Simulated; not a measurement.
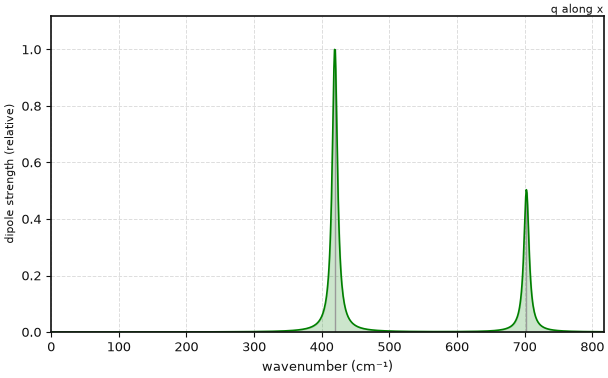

Plotted: polar optical modes, transverse and longitudinal, approaching the zone centre along x. Lines are broadened by Lorentzians of 9.3 cm⁻¹ full width; the spectrum is scaled to its strongest line.

Method: optical phonons of an insulator on the approach to the zone centre along x, y and z with the field of polar modes, imaginary frequencies are negative; plane waves with PAW datasets. Level: PBEsol, no spin polarisation.

Question: For which of these solids was it computed?
A. CsH, Fm-3m (No. 225), 29.9 Å³/atom
B. LiBr, Fm-3m (No. 225), 19.8 Å³/atom
C. MgS, F-43m (No. 216), 22.2 Å³/atom

Answer: A, CsH: strongest line at 419.4, highest clear line at 702.7 cm⁻¹. The others give: LiBr, strongest line at 179.2, highest clear line at 336.9 cm⁻¹; MgS, strongest line at 341.2, highest clear line at 429.7 cm⁻¹.

Timing: 3 timed runs behind this (PBEsol phonon) needed 49 to 70 s of wall time each, on one thread (processor not recorded). Launch command: `dft run input.yaml --threads 1 --pin off --max-ram 1228MiB --backend cpu --events-out ev --progress --plain --runs-dir out`. The program was a development build.
